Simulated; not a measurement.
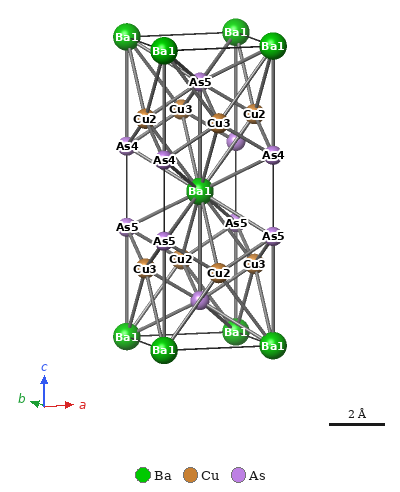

*The input geometry (ball-and-stick view of the cell 2 times as large as that of the calculation, set on its symmetry axes, seen slightly off an axis; atoms are numbered from 1 in the order of the input).*

BaCu2As2: single-point calculation

- system: BaCu2As2 (I4/mmm, 5 atoms in the cell)
- method: DFT, PBE, paw_fr, spin-orbit coupling, Ueff = 6 eV on Cu d

The structure derives from a Materials Project entry. The run did not end well. Figures and captions count atoms from 1; the log counts them from 0 in places.

## Input
```yaml
crystal:
  lattice:
    - [-2.1122122121, 2.1122122121, 5.5374887107]
    - [2.1122122121, -2.1122122121, 5.5374887107]
    - [2.1122122121, 2.1122122121, -5.5374887107]
  atoms:
    - { symbol: Ba, position: [0.0, 0.0, 0.0] }
    - { symbol: Cu, position: [0.25, 0.75, 0.5] }
    - { symbol: Cu, position: [0.75, 0.25, 0.5] }
    - { symbol: As, position: [0.6355468035, 0.6355468035, 0.0] }
    - { symbol: As, position: [0.3644531965, 0.3644531965, 0.0] }
basis:
  ecutwfc: 420
kpoints:
  mp_grid: { grid: [12, 12, 12] }
hamiltonian:
  xc: pbe
  hubbard: { sites: [{ species: Cu, l: d, u_eff: 6.0 }], double_counting: fll }
  pseudopotentials: { kind: paw_fr }
scf:
  occupations: { method: gaussian, width: 0.1 }
  initial_density: { chi_scale: 0.3 }
output:
  forces: true
  eigenvalues: true
  stress: true
magnetization:
  noncollinear: true
  spin_orbit: true
```

Run on 2 threads of Arm Neoverse V2, 24 GiB of memory available, shared host.

Launched with:
```bash
dft run input.yaml --threads 2 --pin off --max-ram 5120MiB --backend cpu --events-out ev --progress --plain --runs-dir out
```

## Output
```
basis.fft_grid_basis auto: the FFT boxes are laid along the combinations [[1, 0, 1], [0, 1, 1], [0, 0, 1]] of the cell's own vectors, 4.224, 4.224 and 6.292 Å long. The dense box has 30×30×45 points. Along the cell's own vectors, as sized, it would have 45×45×45, 2.25 times as many. Of the 16 symmetry operations that the crystal satisfies within crystal.symmetry.tolerance (time reversal apart; of a slab, those that keep its plane) the dense box along the cell's own vectors carries 16, and the one as laid loses 12 of those. basis.fft_grid_basis: typed keeps the cell's own vectors: state it where this run's energies or levels are differenced outside the engine with another run's, or held beside a run that keeps those vectors.
Ba: projections on atomic orbitals take those of the free atom [Kr 4d10] 5s2 5p6 6s2, of charge +0.00 (hamiltonian.pseudopotentials.projection_atoms); the dataset's partial waves leave at most 2.8e-7 of an orbital's norm unspanned inside its sphere
Cu: projections on atomic orbitals take those of the free atom [Ne] 3s2 3p6 3d10 4s1, of charge +0.00 (hamiltonian.pseudopotentials.projection_atoms); the dataset's partial waves leave at most 2.0e-9 of an orbital's norm unspanned inside its sphere
As: projections on atomic orbitals take those of the free atom [Ar] 3d10 4s2 4p3, of charge +0.00 (hamiltonian.pseudopotentials.projection_atoms); the dataset's partial waves leave at most 1.3e-9 of an orbital's norm unspanned inside its sphere
Engine: dft, aarch64-unknown-linux-gnu
Pseudopotentials: kind: paw_fr
Pseudopotential: Ba, paw_fr, valence charge 10, recommended cutoff 420 eV (normal), Ba.paw#standard-fr
Pseudopotential: Cu, paw_fr, valence charge 19, recommended cutoff 420 eV (normal), Cu.paw#standard-fr
Pseudopotential: As, paw_fr, valence charge 15, recommended cutoff 420 eV (normal), As.paw#standard-fr
Functional definition: PBE
  parameter kappa = 0.804
  parameter beta = 0.06672455060314922
  exchange = pbe_x(kappa = kappa, mu = beta*pi^2/3)
  correlation = pbe_c(beta = beta)
non-collinear run that drives no moment, with spin-orbit: no starting moment large enough to seed its density (crystal.atoms[].spin), no starting occupations that ask for one, no magnetisation constraint and no magnetic field, so the semilocal B_xc is pinned to zero
Crystal: 5 atoms, lattice volume = 98.821 Å³
Basis set: ecut = 420 eV, 1951 PW (Γ), FFT grids on a1+a3, a2+a3, a3, exchange–correlation on 60×60×90 points (8 copies of the dense FFT grid, shifted against one another)
Bands: 94, of which v1, the nominal top of the filled ones, is band 78 counted from 1 (77 counted from 0)
Symmetry: 16 space group operations + 16 with time reversal
Magnetic group: BNS 139.532 (UNI 1192), of the structure as read, at distance tolerance 4.6e-5 Å
k-points: 163 of 1728
Projection manifold: j_resolved (fully-relativistic pseudo-atomic orbitals)
Non-local potential: Ba, projectors of the file, l = 0: 3, l = 1: 4, l = 2: 4, l = 3: 4
Non-local potential: Cu, projectors of the file, l = 0: 3, l = 1: 4, l = 2: 6, l = 3: 2
Non-local potential: As, projectors of the file, l = 0: 2, l = 1: 4, l = 2: 6, l = 3: 2
PAW form: soft (Blöchl's): semilocal exchange-correlation on the pseudo side does not see the compensation charge
PAW one-centre angular grid: Ba, 194 points (default); XC on 64 Gauss nodes
PAW one-centre angular grid: Cu, 590 points (default); XC on 64 Gauss nodes
PAW one-centre angular grid: As, 590 points (default); XC on 64 Gauss nodes
Initial density: superposition of atomic densities (chi_scale 0.3, normalization cell, long waves kept (reshape's long-wave potential 0.01 eV rms))
Initial wavefunctions: pseudopotential atomic-orbital guess
Functional: x = pbe(κ = 0.804, μ = 0.2195149727645171), c = pbe(β = 0.06672455060314922)
SCF iter   1: F=—  HF=-28937.831605 eV  |F-HF|=—  |Δ(HF+E_count)|=         —  Δρ=2.29e-1  dr2=1.16e2  dr2_m=0.00e0 (ungated)  ethr=3.10e-3  |M|=0.00e0 ∫|m|=0.00e0 μB  |m|>n=0.0e0 m-floor=0.0e0 τ_xc=0.0e0  β_m=0.30  ⟨swp⟩=11.4  Hψ=96106  notcnv=0  defer=13
preconditioner: auto → Kerker (q_TF=auto, 2.623 Å⁻¹)  [metal: Δε(μ)=0.008 eV  Ē_g=14.067 eV  σ=0.100 eV  W_gap=0.04  n_scr=32 (ndim 8)  ℏωp=28.9 eV  f_vac=0.000  D(μ)=3.58/eV (n_scr^D=32)]
spin=Noncollinear: Kerker preconditioning applied to the charge; magnetization (m_x, m_y, m_z) channels mix plain (no charge-response kernel on spin).
SCF iter   2: F=—  HF=-28927.848187 eV  |F-HF|=—  |Δ(HF+E_count)|=    9.98e0  Δρ=9.83e-2  dr2=2.74e1  dr2_m=0.00e0 (ungated)  ethr=3.10e-3  |M|=0.00e0 ∫|m|=0.00e0 μB  |m|>n=0.0e0 m-floor=0.0e0 τ_xc=0.0e0  β_m=0.33  ⟨swp⟩=4.1  Hψ=38412  notcnv=0  defer=1329
Error: SIGTERM received: cancelled by the caller after 2 completed SCF iterations
```

## Outcome

```tsv
quantity	value
outcome	stopped at the time limit
space group (tolerance 0.01 Å)	I4/mmm (139)
wall time	2.1 min (CPU time 4.2 min)
peak memory	3.3 GiB
```

The run was cut off by its time limit, so the output is incomplete.
